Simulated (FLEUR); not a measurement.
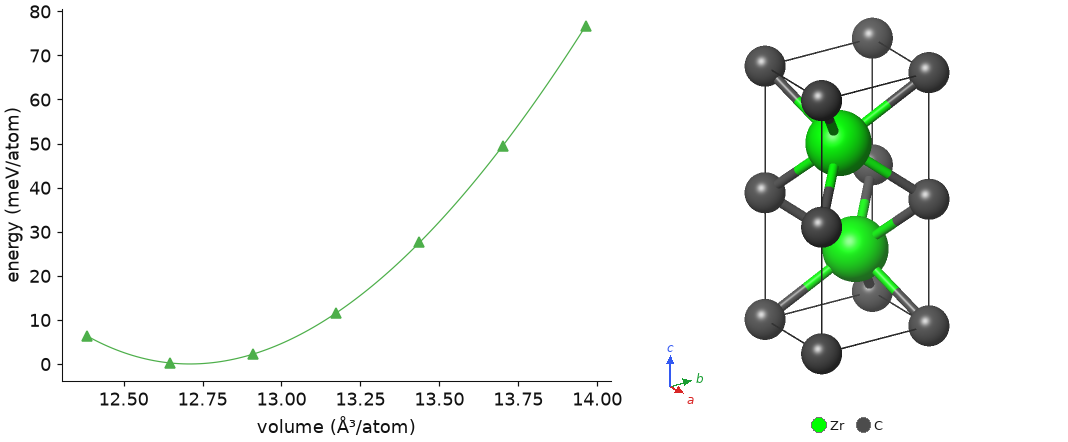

Plotted: energy against volume for ZrC, space group P6_3/mmc (No. 194). The conventional cell is drawn beside the plot.

Structure:
```
CELL_PARAMETERS angstrom
3.39148 0.00000 0.00000
-1.69574 2.93710 0.00000
0.00000 0.00000 5.29005
ATOMIC_POSITIONS crystal
Zr 0.66667 0.33333 0.75000
Zr 0.33333 0.66667 0.25000
C 0.00000 0.00000 0.50000
C 0.00000 0.00000 0.00000
```

Calculation (FLEUR MaX-R8.1 (later development tree)): all-electron LAPW DFT, no spin polarisation; energies at scaled volumes of the given cell, shape and fractions fixed, counted from the fit's minimum, third-order Birch-Murnaghan fit. Level: PBEsol.

| setting | value |
| --- | --- |
| k mesh | 9×9×5 |
| occupations | Fermi–Dirac |
| smearing width | 0.05 eV |
| potentials | all electron |
| program settings | basis FLAPW, kmax 4.56 1/bohr |

### Give the fitted equation-of-state parameters.

A third-order Birch–Murnaghan fit gives V0 = 12.71 Å³/atom, B0 = 233 GPa and B′ = 4.1.

Note: the atomic fractions, and in a volume scan the shape, are frozen while scaling, which makes layered, chain and framework solids too stiff.

The computed values:

```json
{"volume (Å³/atom)": "12.38", "energy (meV/atom)": "6.39"}
{"volume (Å³/atom)": "12.65", "energy (meV/atom)": "0.22"}
{"volume (Å³/atom)": "12.91", "energy (meV/atom)": "2.24"}
{"volume (Å³/atom)": "13.17", "energy (meV/atom)": "11.58"}
{"volume (Å³/atom)": "13.44", "energy (meV/atom)": "27.56"}
{"volume (Å³/atom)": "13.70", "energy (meV/atom)": "49.45"}
{"volume (Å³/atom)": "13.96", "energy (meV/atom)": "76.75"}
```
